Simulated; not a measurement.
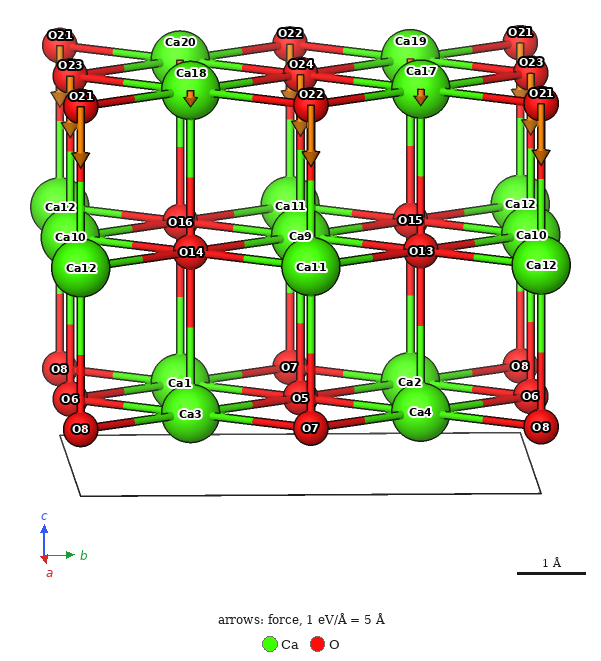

Starting geometry of a slab of composition CaO (cut from the Fm-3m phase) with the computed forces as orange arrows. The picture is a ball-and-stick view of the cell of the calculation, outlined in the plane, without the vacuum, seen from a free direction.

Case: clean slab, lower planes held. The slab is the (1 0 0) face of CaO. 8 atoms are held fixed.

These are results of DFT PBE, scalar-relativistic, plane waves, PAW, not measurements. (plane-wave cutoff 420 eV; k-point mesh 2 × 2 × 1; occupations gaussian; smearing width 0.05 eV; no spin polarisation; dipole correction; atoms relaxed in a fixed cell; force threshold 0.03 eV/Å; at most 70 steps)

### What follows when this structure is relaxed?

It isn't relaxed: the largest force vector, on O atoms, is 0.19 eV/Å. The final displacements follow the starting forces only in part (cosine between the two patterns 0.82). The largest moves, 0.092 Å, are those of O21, O22, O23 and O24. O21 goes along the normal (−c). By element the largest moves are O 0.092 Å, Ca 0.079 Å. The cell stays as it was. Near-neighbour distances that change, for instance: Ca10–O23 2.415 → 2.366 Å, Ca1–O16 2.415 → 2.375 Å, Ca10–Ca17 3.416 → 3.391 Å. Over 3 accepted moves (4 points after the start) the energy falls by 44.7 meV per cell of the calculation. Largest force component left free by the constraints: 0.19 eV/Å at the start, 0.0022 eV/Å at the end. 1 step only repeated the SCF at the same geometry.

A run of the PBE relaxation behind this (24 atoms in its input) took 21 s (wall time) on 4 threads of Intel Xeon Platinum 8488C (Sapphire Rapids), with a peak memory of 1.9 GiB. Command: `dft run input.yaml --threads 4 --pin off --max-ram 12288MiB --backend cpu --events-out ev --progress --plain --runs-dir out`. The host was shared with other jobs. The program was a development build.
